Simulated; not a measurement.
W$_{3}$N$_{4}$: several calculations on one system

## 1. Relaxation

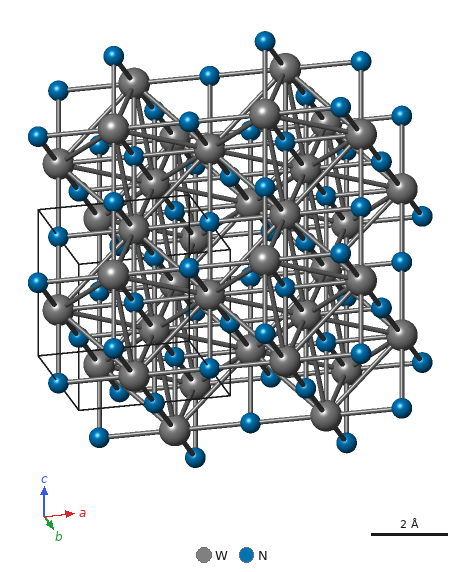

A crystal of W₃N₄ (set up in Pm-3m), before the relaxation. Style: ball-and-stick. Shown: the cell of the calculation, repeated 2 × 2 × 2 with one cell outlined, from a free direction.

Case: relaxed at 3 GPa.

Theory: DFT PBEsol, scalar-relativistic, plane waves, PAW.

The input:
```yaml
crystal:
  lattice:
    - [4.1405803303, 0.0, 0.0]
    - [0.0, 4.1405803303, 0.0]
    - [0.0, 0.0, 4.1405803303]
  atoms:
    - { symbol: W, position: [0.5, 0.5, 0.0] }
    - { symbol: W, position: [0.0, 0.5, 0.5] }
    - { symbol: W, position: [0.5, 0.0, 0.5] }
    - { symbol: "N", position: [0.5, 0.5, 0.5] }
    - { symbol: "N", position: [0.5, 0.0, 0.0] }
    - { symbol: "N", position: [0.0, 0.5, 0.0] }
    - { symbol: "N", position: [0.0, 0.0, 0.5] }
basis:
  ecutwfc: 420
kpoints:
  mp_grid: { grid: [8, 8, 8] }
hamiltonian:
  xc: pbesol
scf:
  occupations: { method: gaussian, width: 0.1 }
output:
  forces: true
  stress: true
  eigenvalues: true
relax:
  adjacent_minimum: "off"
  f_tol: 0.008
  max_steps: 50
  cell: { stress_tol: 0.08, p_target: 3.0 }
```

Launched with:
```bash
dft run input.yaml --threads 2 --pin off --max-ram 5120MiB --backend cpu --events-out ev --progress --plain --runs-dir out
```

> Predict the outcome.

No atom moves by more than 0.005 Å relative to the cell. Cell: a = b = c 4.141 → 4.169 Å (+0.7 %). Volume +2.0 %. Some distances before and after: W1–W2 2.928 → 2.948 Å, W1–N4 2.070 → 2.084 Å. The space group stays Pm-3m (No. 221). After 2 accepted moves (3 points after the start) the energy has fallen by 9.2 meV per atom. With the target pressure of 3 GPa, the enthalpy E + pV changes by −5.3 meV per atom. All forces vanish by symmetry, so only the cell relaxes. The pressure goes from 11.26 to 3.06 GPa. At 1 point the geometry stayed and the basis and grid were re-selected for the new cell (energy shift of 0.8 meV per atom at most each time).

History of the run:

| step | E − E(0), meV/atom | pressure, GPa | volume, Å³/atom | note |
| --- | --- | --- | --- | --- |
| 0 | 0.00 | 11.26 | 10.141 |  |
| 1 | -8.82 | 1.09 | 10.398 |  |
| 2 | -8.37 | 2.94 | 10.349 |  |
| 3 | -9.20 | 3.06 | 10.349 | same geometry, new basis |

## 2. Relaxation

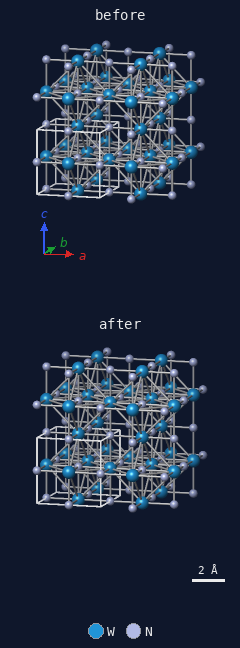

The structure of a crystal of W$_{3}$N$_{4}$ (set up in Pm-3m) (coarse preliminary run) before (top) and after (bottom) a relaxation, at one scale.

Style: ball-and-stick. Shown: the cell of the calculation, repeated 2 × 2 × 2 with one cell outlined, slightly off an axis.

Theory: DFT PBEsol, scalar-relativistic, plane waves, PAW. Settings: plane-wave cutoff 420 eV; k-point mesh 6 × 6 × 6; occupations gaussian; smearing width 0.1 eV; no spin polarisation; cell and atoms relaxed; force threshold 0.05 eV/Å; at most 80 steps.

### Summarise the run.

Over 2 accepted moves (3 points after the start) the energy falls by 22.8 meV per atom. All forces vanish by symmetry, so only the cell relaxes. The pressure goes from 17.44 to 0.05 GPa. At 1 point the geometry stayed and the basis and grid were re-selected for the new cell (energy shift of 1.9 meV per atom at most each time). The atoms keep their places relative to the cell (all moves are under 0.005 Å). Cell: a = b = c 4.122 → 4.181 Å (+1.4 %). Volume +4.3 %. Among the contacts that change: W–W 2.915 → 2.956 Å, N–W 2.061 → 2.090 Å. The space group stays Pm-3m (No. 221). The run took 8.7 s on 2 threads of Intel(R) Xeon(R) Platinum 8375C CPU @ 2.90GHz (Ice Lake), on a shared host, peak memory 0.43 GiB.

## 3. Series

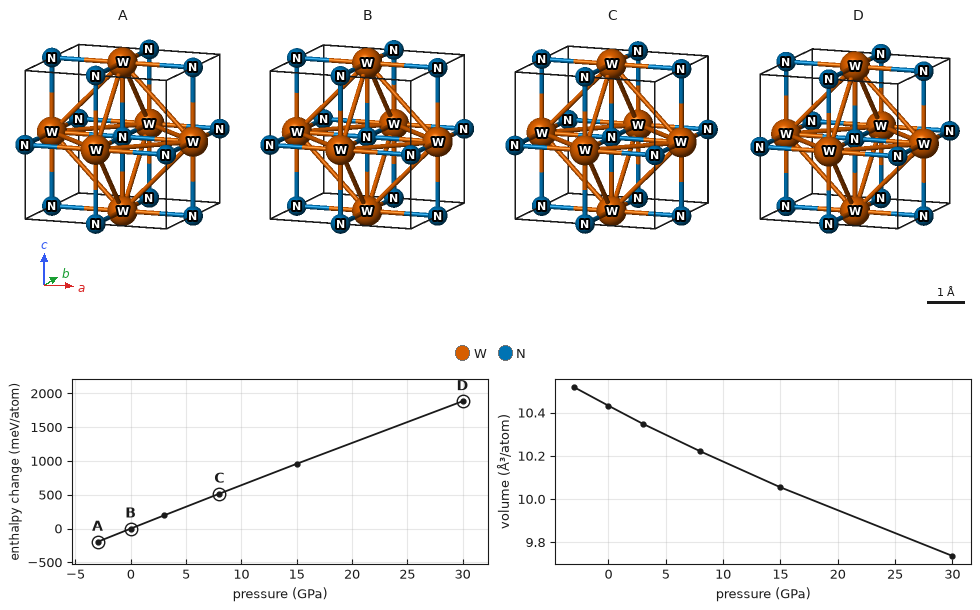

Members of a series of calculations on a crystal of W3N4 (set up in Pm-3m), marked on the first curve. The picture is a ball-and-stick view of the cell of the calculation, seen slightly off an axis.

Level of theory: DFT PBEsol, scalar-relativistic, plane waves, PAW. Settings: plane-wave cutoff 420 eV; k-point mesh 8 × 8 × 8; occupations gaussian; smearing width 0.1 eV; no spin polarisation.

Question: How does the crystal respond to pressure?

Answer: The structure is relaxed at several pressures. A (pressure −3.0 GPa): enthalpy change −196 meV/atom, volume 10.52 Å³ per atom. B (pressure 0.0 GPa): enthalpy change 0.0 meV/atom, volume 10.43 Å³ per atom. C (pressure 8.0 GPa): enthalpy change 515 meV/atom, volume 10.22 Å³ per atom. D (pressure 30.0 GPa): enthalpy change 1884 meV/atom, volume 9.74 Å³ per atom. The rest compares A with D. The volume changes by −7.4 %, with a = b = c 4.191 → 4.085 Å (−2.5 %). Some distances before and after: W–W 2.964 → 2.888 Å, N–W 2.096 → 2.042 Å.
